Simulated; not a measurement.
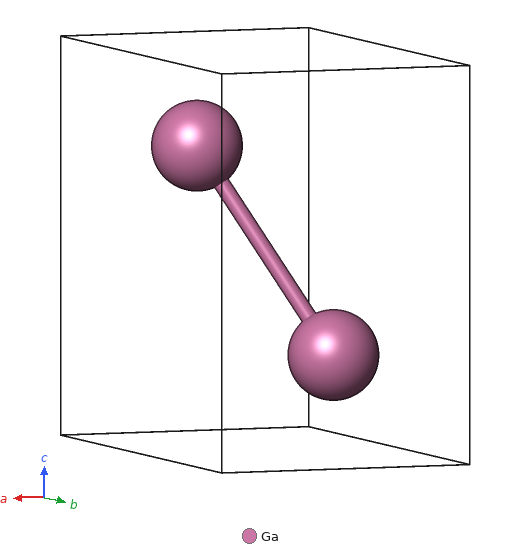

The figure gives a ball-and-stick picture of the atoms, viewed from a general direction. The conventional unit cell is drawn as a box.

Lattice: a = 2.94 Å, b = 2.94 Å, c = 4.76 Å, α = 90.00°, β = 90.00°, γ = 120.00°.

Treated as bonds: Ga–Ga up to 2.98 Å (cut-off distances).

> Count the atoms in the cell.

2 (gallium), counting shared atoms by their share.

> Which of the 230 space groups is it?

P6_3/mmc (No. 194), with Ga on 2c.

> Which textbook structure type do you recognise?

Hexagonal close-packed (Mg type).

The model was built from a structure listed in the Materials Project, with elements exchanged, so it need not be a known form of the compound. The structure drawn was relaxed with DFT PBEsol, scalar-relativistic, plane waves, PAW.

Timing: the PBEsol cell relaxation behind this (2 atoms in its input) took 38 s on one thread of AMD EPYC 7R43 (Zen 3), with a peak memory of 0.47 GiB. The host was shared with other jobs. The program was a development build.
